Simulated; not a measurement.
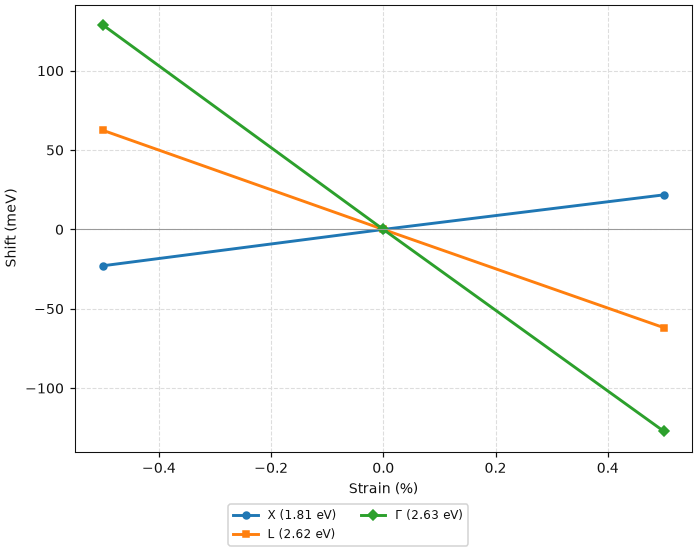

Shifts of the lowest conduction level at the points named, against the centre of the valence top at Γ (unstrained energies in the legend).

System: zincblende AlAs, space group F-43m, 2 atoms in the primitive cell, in a cell relaxed beforehand; cubic a = 5.678 Å. Here all lengths are changed by ±0.5 %, and the atoms are carried along without relaxing. Method: r2SCAN, all-electron LAPW, no spin polarisation, no spin-orbit coupling, 8×8×8 k mesh, fixed occupations.

How fast does each conduction level move?

Answer. For each 1 % of strain: +45 meV at X, −124 meV at L and −256 meV at Γ. Over dlnV = 3 % that gives deformation potentials of +1.5 eV at X, −4.1 eV at L and −8.5 eV at Γ, against the valence top.

Spin-orbit coupling is left out, which matters for As. LDA, GGA and most meta-GGA functionals understate gaps.

Cost: 3 timed runs behind this (inputs of 2 atoms) took 24 s of wall time each, on one thread of Arm Neoverse V1. The hosts were shared, so the times are rough. The program was a development build.
